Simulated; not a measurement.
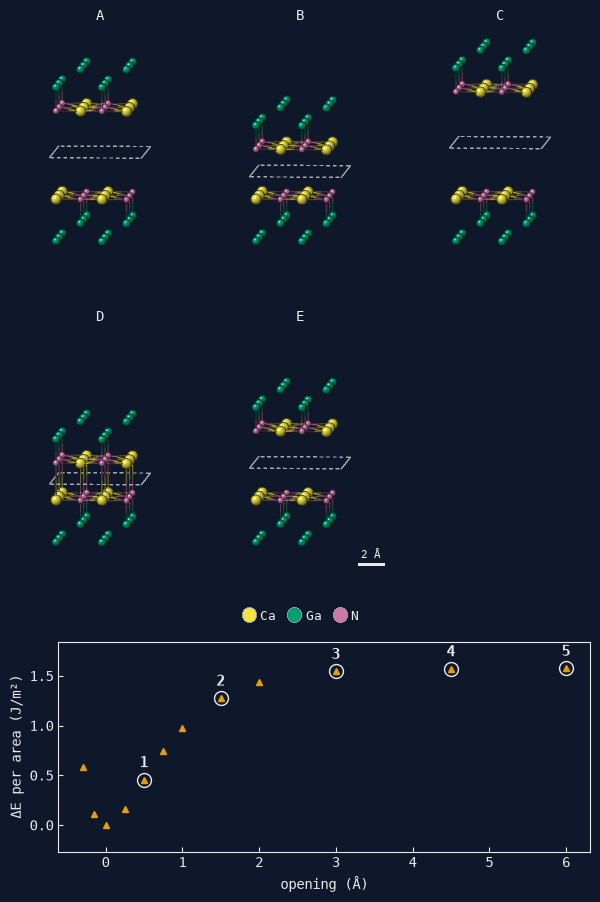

A scan of solid CaGaN (P4/nmm): the crystal is pulled apart rigidly along the normal of the (0 0 1) plane of the conventional cell, at a cut between a plane of Ca/N below and one of Ca/N above, 2.25 Å apart. One cut stands in each cell, which starts 15.1 Å high; nothing is relaxed, and the dashed outline marks the cut. The frames are shuffled; the numbered points of the plot belong to them. Style: ball-and-stick. Shown: the layers on both sides of the cut, from the side, nearly along the cut plane.

Computed with DFT PBE, scalar-relativistic, plane waves, PAW. (plane-wave cutoff 420 eV; k-point mesh 13 × 13 × 3; occupations gaussian; smearing width 0.15 eV; no spin polarisation). Energies (free energies at the smearing named) are counted from the relaxed crystal.

Match the frames to the points.

Point 1 is frame D (the opening 0.50 Å, 0.456 J/m²); 2 is frame B (the opening 1.50 Å, 1.276 J/m²); 3 is frame E (the opening 3.00 Å, 1.544 J/m²); 4 is frame A (the opening 4.50 Å, 1.571 J/m²); 5 is frame C (the opening 6.00 Å, 1.575 J/m²). At the widest opening, 6.00 Å, the energy has risen by 1.575 J/m², where the curve has levelled off: this is the ideal work of separation, the sum of the two unrelaxed surface energies of a slab 15.1 Å thick. The steepest rise lies between 0.25 Å and 0.50 Å, with a mean traction of about 12 GPa. Pressing the cut together by 0.30 Å costs 0.587 J/m².

Timing: 12 of the runs behind this (PBE single point; inputs of 12 atoms) took 22 to 34 s of wall time each (median 26 s), on 2 threads of Arm Neoverse V1. Launch command: `dft run input.yaml --threads 2 --pin off --max-ram 5120MiB --backend cpu --events-out ev --progress --plain --runs-dir out`. The hosts were shared, and the program was a development build.
